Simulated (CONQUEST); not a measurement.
## YAs: density-of-states run

- system: YAs (4 atoms in the cell)
- method: Kohn-Sham DFT of a periodic cell, LDA, PseudoDojo NC LDA, no spin polarisation (CONQUEST 1.3)

The structure derives from an entry of the Crystallography Open Database. It belongs to a series of runs on one base structure; here: atoms moved at random by about 0.15 A.

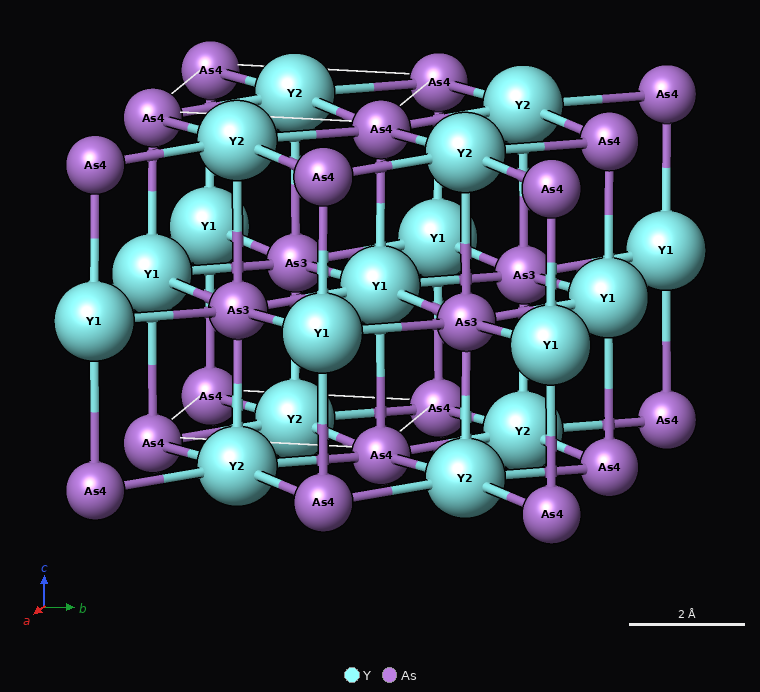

Fig. 1: The structure (ball-and-stick view of the cell of the calculation, repeated 2 × 2 × 1, seen slightly off an axis; atoms are numbered from 1 in the order of the input).

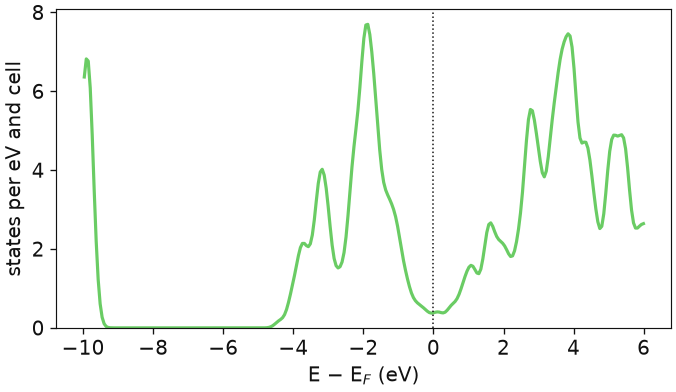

Fig. 2: Density of states from the levels on the mesh of the run, whose fine structure reflects that mesh, with energies from the Fermi level of the run. At the top of the window the curve may fall because the computed bands end.

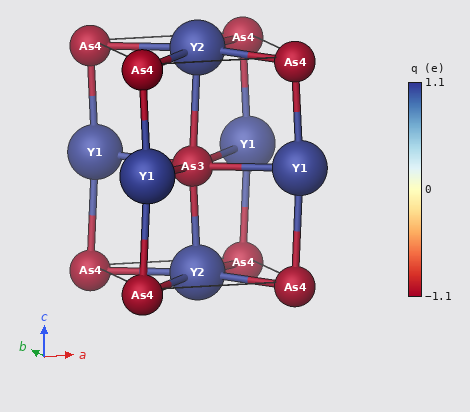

Fig. 3: Mulliken charges, as the colour of each atom (ball-and-stick view of the cell of the calculation, seen slightly off an axis; atoms are numbered from 1 in the order of the input). By element: Y +1.06 and As −1.06 e.

These pictures come from the run below.

**Input**
```
IO.Title YAs
IO.Coordinates coords.dat
IO.FractionalAtomicCoords F
IO.Iprint 2
IO.Iprint_init 1
General.NumberOfSpecies 2
General.PseudopotentialType hamann
AtomMove.TypeOfRun static
AtomMove.FullStress T
Grid.GridCutoff 120
DM.SolutionMethod diagon
Diag.MPMesh T
Diag.GammaCentred T
Diag.MPMeshX 6
Diag.MPMeshY 6
Diag.MPMeshZ 4
Diag.kT 0.00367493
minE.SCTolerance 1e-6
Diag.SmearingType 1
Diag.MPOrder 1
SC.MaxIters 100
IO.AtomChargeOutput T
IO.writeDOS T
IO.write_proj_DOS T
IO.DumpChargeDensity T
IO.DumpTotPot T
%block ChemicalSpeciesLabel
1 88.910 Y
2 74.920 As
%endblock
```

Command:
```bash
Conquest, then PostProcessCQ with the Process lines added to Conquest_input
```

**The program's output**
```
Simulation cell dimensions:     7.7635 a0 x     7.7635 a0 x    10.9793 a0

      Atomic coordinates (a0)
         Atom         X         Y         Z  Species
            1    0.1471    0.0577    5.5118        1
            2    4.0288    3.9395    0.0221        1
            3    3.7630    3.9083    5.2328        2
            4    7.6448    0.0266   10.7225        2

         Monkhorst-Pack mesh:   6 x   6 x   4 gamma-centred
        This calculation includes non-local pseudopotentials,
         with a maximum core radius of      8.83777598

    Job title: YAs
    Job to be run: static calculation

    Ground state search:
      Support functions represented with PAO basis
      1:1 PAO to SF mapping
      Non-spin-polarised electrons
      Solving for the K matrix using diagonalisation
      Using order  1 Methfessel-Paxton smearing

    Integration grid size:     40 x   40 x   60

    Integration grid spacing:  0.194 a0 x 0.194 a0 x 0.183 a0

    Number of species:  2
    --------------------------------------------------------
    |   #  mass (au)  Charge (e)  SF Rad (a0)  NSF  Label  |
    --------------------------------------------------------
    |   1     88.910      11.000        9.122   19  Y      |
    |   2     74.920      15.000        7.181   18  As     |
    --------------------------------------------------------
          SCF tolerance:                 0.00000100
          SCF iterations:               100

    LibXC version:  6. 2. 2
    Using the LDA functional Slater exchange
    Using the LDA functional Perdew & Wang

           radial cut-off to be used is taken to be max PAO cut-off radius for this species:    8.837776

           greatest ang. mom. for making density from PAOs:  2

           radial cut-off to be used is taken to be max PAO cut-off radius for this species:    6.879799

           greatest ang. mom. for making density from PAOs:  2
    Minimum blocs/proc is     1500. Maximum blocs/proc is     1500
    set_atom_dens: In set_atomic_density, electrons :      52.000000000000
 matrix_size & matrix_size_padH =           74          74

    Screened ion int: energy:    -221.799797726623 Ha

    new_SC_potl: Starting.  Tolerance:  0.10000E-05

    PulayMixSC: Starting Pulay mixing, A_up =  0.500 A_dn =  0.500
    PulayMixSC: Spin non-polarised calculation.
          Harris-Foulkes Energy            :      -293.882354713320126 Ha
          GroundState Energy (kT --> 0)    :      -293.882348810465601 Ha
          Free Energy (E-TS)               :      -293.882345859038310 Ha
          DFT Total Energy                 :      -293.826367284234721 Ha
          Total number of electrons        :        52.000000000000114
    PulayMixSC: Pulay iteration     1 residual:              0.18097E-02
          Harris-Foulkes Energy            :      -293.860168364625565 Ha
          GroundState Energy (kT --> 0)    :      -293.860165426479227 Ha
          Free Energy (E-TS)               :      -293.860163957406030 Ha
          DFT Total Energy                 :      -293.854736155762112 Ha
          Total number of electrons        :        52.000028774221455
    PulayMixSC: Pulay iteration     2 residual:              0.66598E-03
          Harris-Foulkes Energy            :      -293.857921813205849 Ha
          GroundState Energy (kT --> 0)    :      -293.857928919019855 Ha
          Free Energy (E-TS)               :      -293.857932471926802 Ha
          DFT Total Energy                 :      -293.857579706001161 Ha
          Total number of electrons        :        52.000045602889671
    PulayMixSC: Pulay iteration     3 residual:              0.27918E-03
          Harris-Foulkes Energy            :      -293.857717614845342 Ha
          GroundState Energy (kT --> 0)    :      -293.857722945828016 Ha
          Free Energy (E-TS)               :      -293.857725611319381 Ha
          DFT Total Energy                 :      -293.857710220264153 Ha
          Total number of electrons        :        52.000061304724831
    PulayMixSC: Pulay iteration     4 residual:              0.43416E-04
          Harris-Foulkes Energy            :      -293.857713135261747 Ha
          GroundState Energy (kT --> 0)    :      -293.857718743043790 Ha
          Free Energy (E-TS)               :      -293.857721546934783 Ha
          DFT Total Energy                 :      -293.857712869668887 Ha
          Total number of electrons        :        52.000065041149433
    PulayMixSC: Pulay iteration     5 residual:              0.73321E-05
          Harris-Foulkes Energy            :      -293.857712802794481 Ha
          GroundState Energy (kT --> 0)    :      -293.857718347744594 Ha
          Free Energy (E-TS)               :      -293.857721120219651 Ha
          DFT Total Energy                 :      -293.857712782520707 Ha
          Total number of electrons        :        52.000064843031438
    PulayMixSC: Pulay iteration     6 residual:              0.19390E-05
          Harris-Foulkes Energy            :      -293.857712961657683 Ha
          GroundState Energy (kT --> 0)    :      -293.857718514000510 Ha
          Free Energy (E-TS)               :      -293.857721290171980 Ha
          DFT Total Energy                 :      -293.857712961605330 Ha
          Total number of electrons        :        52.000063388850407
    PulayMixSC: Pulay iteration     7 residual:              0.69106E-07
    PulayMixSC: Reached SCF tolerance of  0.69106E-07 after      7 iterations
      | Number of electrons      =        52.000063
      |* band energy as 2Tr[K.H] =       -55.635283514777441 Ha
      |  screened ion-ion energy =      -221.799797726622643 Ha
      |  Ha correction           =         0.144991040420231 Ha
      |  XC correction           =       -16.567622476613149 Ha
      | GS Energy with kT -> 0   =      -293.857718514000510 Ha
      | Free Energy as E-TS      =      -293.857721290171980 Ha
      |* Harris-Foulkes energy   =      -293.857712961657683 Ha
      |* DFT total energy        =      -293.857712961605330 Ha
      |  estimated accuracy      =        -0.000000000052353 Ha
    get_E_and_F: Change in energy during last step of electronic optimisation: -0.15886E-06

    BIBLIOGRAPHY: Please consider citing the following references in the conquest.bib file

    CONQUEST:         Bowler2002pt, Miyazaki2004, Nakata2020
    Basis:            Bowler2019
    DM:               Bowler:2006xr
    Pseudopotentials: Hamann2013, Bowler2019
    XC references from LibXC:
      P. A. M. Dirac.,  Math. Proc. Cambridge Philos. Soc. 26, 376 (1930)
```

**File coords.dat**
```
    7.7635436945     0.0000000000     0.0000000000
    0.0000000000     7.7635436945     0.0000000000
    0.0000000000     0.0000000000    10.9793087841
4
  0.1470764535   0.0577180656   5.5117831889 1 T T T
  4.0288483008   3.9394899129   0.0221287969 1 T T T
  3.7629973923   3.9083231667   5.2328264010 2 T T T
  7.6447692396   0.0265513194  10.7224807930 2 T T T
```

**File PostProcessCQ.log**
```
CONQUEST charge density conversion and STM image simulation

D. R. Bowler (UCL) and A. Nakata (NIMS)

  Creating projected density of states (pDOS); also generating DOS

  Calculating density of states (DOS)
    Reading k-points from eigenvalues file, not setting from input file
    Fermi level:     -0.22305 Ha   (=    -6.070 eV)
  Reading bands between   -0.100E+13Ha and    0.100E+13Ha
  Bands     1 to    74 were written out by CONQUEST
  DOS lower limit set by user:     -0.82310 Ha
  DOS upper limit set by user:      0.17690 Ha
  Sigma set by user:     0.005000 Ha
  Dividing DOS into   501 bins of width     0.002080 Ha
 iDOS_low is    17.999999951399900
  DOS between      -0.843 Ha and Ef integrates to       16.000 electrons
  DOS between      -0.843 Ha and       0.197 Ha integrates to       49.415 electrons

  Calculating projected density of states (DOS)
    Resolving in l
    Producing pDOS for all atoms in cell
  Opening block file: hilbert_make_blk.dat
  Original run on        1 processors
  Results of integrating pDOS between      -0.843 and       0.197 Ha (electrons per atom).
       Atom       Total        l=0        l=1        l=2
          1       2.065      0.241      0.498      1.326
          2       2.065      0.241      0.498      1.326
          3       5.935      1.848      3.993      0.094
          4       5.935      1.848      3.993      0.094
  Integrated pDOS:      16.000 electrons
```

**Results in brief**

- outcome: converged
- space group (tolerance 0.01 Å): P1 (1)
- electrons treated: 52
- free energy: −7996.2760 eV
- Fermi energy of the self-consistent step: −6.070 eV
- gap on the k-point mesh: none (metallic)
- hardware: 1 thread of Intel Xeon (Sapphire Rapids), 16 GiB of memory available, shared host
- wall time: 69 s
- peak memory: 0.8 GiB
